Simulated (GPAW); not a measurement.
System: CsCl-type IrAl, space group Pm-3m, 2 atoms in the cell.

```cif
data_structure
_symmetry_space_group_name_H-M 'P 1'
_symmetry_Int_Tables_number 1
_cell_length_a 2.9946
_cell_length_b 2.9946
_cell_length_c 2.9946
_cell_angle_alpha 90.000
_cell_angle_beta 90.000
_cell_angle_gamma 90.000
_cell_volume 26.85
loop_
_atom_site_label
_atom_site_type_symbol
_atom_site_fract_x
_atom_site_fract_y
_atom_site_fract_z
_atom_site_occupancy
Ir1 Ir 0.50000 0.50000 0.50000 1
Al1 Al 0.00000 0.00000 0.00000 1
```

Level of theory: PBEsol, PAW data sets generated in the run's folder for this functional, spin-orbit coupling, no magnetisation, 9×9×9 k mesh, 600 eV cutoff, Fermi-Dirac smearing of 0.05 eV; code GPAW 26.7.0.

What will the band structure look like? The path is Γ–X–M–Γ–R–X|M–R.

A metal: 4 spinor bands cross the Fermi level along this path (the two partners of a degenerate pair count as two). The last band that the electron count would fill rises to 0.89 eV above the Fermi level between R and X, leaving holes there, and the next band dips to 0.29 eV below it at M, holding electrons: an overlap of 1.18 eV. Bands cross the Fermi level on X–M, M–Γ, Γ–R, R–X and M–R, and not on Γ–X. At R the nearest levels lie 0.21 eV below and 0.66 eV above the Fermi level.

Spin-orbit coupling was added after a scalar SCF, so levels and gaps hold it while energy, forces, pressure and moments don't. This program's spin-orbit splittings come out too wide for heavy elements. The cell comes from a database of computed structures, and whether it is the stable form of this composition wasn't checked. Bands are joined in order of energy, so crossings between the computed points show as kinks or gaps.

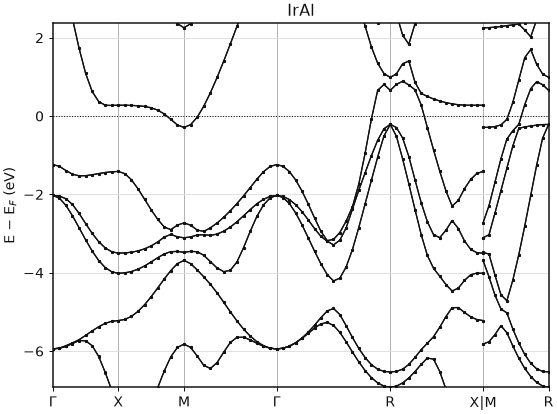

Band structure. Energies are counted from the Fermi level.

Run time: the PBEsol band structure behind this (2 atoms in its input) took 59 s (wall time) on one thread of Arm Neoverse N1. The host was shared with other jobs.
